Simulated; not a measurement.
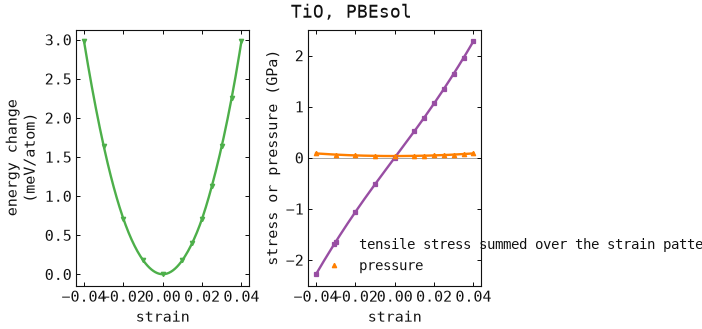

The plot gives the computed energy change, tensile stress summed over the strain pattern and pressure against strain for TiO, space group Pm-3m (No. 221).

Starting cell:
```yaml
crystal:
  lattice:
    - [4.03351, 0.00000, 0.00000]
    - [0.00000, 4.03351, 0.00000]
    - [0.00000, 0.00000, 4.03351]
  atoms:
    - { symbol: Ti, position: [0.50000, 0.50000, 0.00000] }
    - { symbol: Ti, position: [0.00000, 0.50000, 0.50000] }
    - { symbol: Ti, position: [0.50000, 0.00000, 0.50000] }
    - { symbol: O, position: [0.00000, 0.50000, 0.00000] }
    - { symbol: O, position: [0.50000, 0.00000, 0.00000] }
    - { symbol: O, position: [0.00000, 0.00000, 0.50000] }
```

Computed with an electronic-structure code: homogeneous strain of a crystal along one Voigt pattern with engineering shear, fractional coordinates fixed, by plane-wave density functional theory with PAW datasets, free energies less that of the undisturbed cell, pressure positive in compression; scalar-relativistic. Level: PBEsol, no spin polarisation.

- wave cutoff: 420 eV
- k mesh: 12×12×12
- occupations: Gaussian
- smearing width: 0.15 eV
- k shift: (0, 0, 0) (mesh steps)
- start: relaxed
- strain pattern: (0, 0, 0, 0, 0, 1) (xx yy zz yz xz xy with engineering shear)

The points at strain −0.03, −0.01, 0.02 and 0.04 follow from computed ones by symmetry.

**At which strain is the energy change least?**

The lowest computed point is at strain 0.000 (0.00 meV/atom).

**Read off the course of the tensile stress summed over the strain pattern.**

It rises from −2.280 GPa at strain −0.040 to 2.280 GPa at 0.040, and changes sign near 0.000.

**What does the pressure do across the range?**

It goes from 0.084 GPa at strain −0.040 to 0.084 GPa at 0.040, not monotonically, with a low of 0.032 GPa at 0.000.

Note: no spin polarisation, a magnetic state may lie lower.

Timing: 8 of the runs behind this (PBEsol single point; inputs of 6 atoms) took 22 to 61 s of wall time each (median 55 s), on one thread of Intel Xeon at 2.5 GHz (Skylake/Cascade Lake). Launch command: `dft run input.yaml --threads 1 --pin off --max-ram 2560MiB --backend cpu --events-out ev --progress --plain --runs-dir out`. The hosts were shared, and the program was a development build.
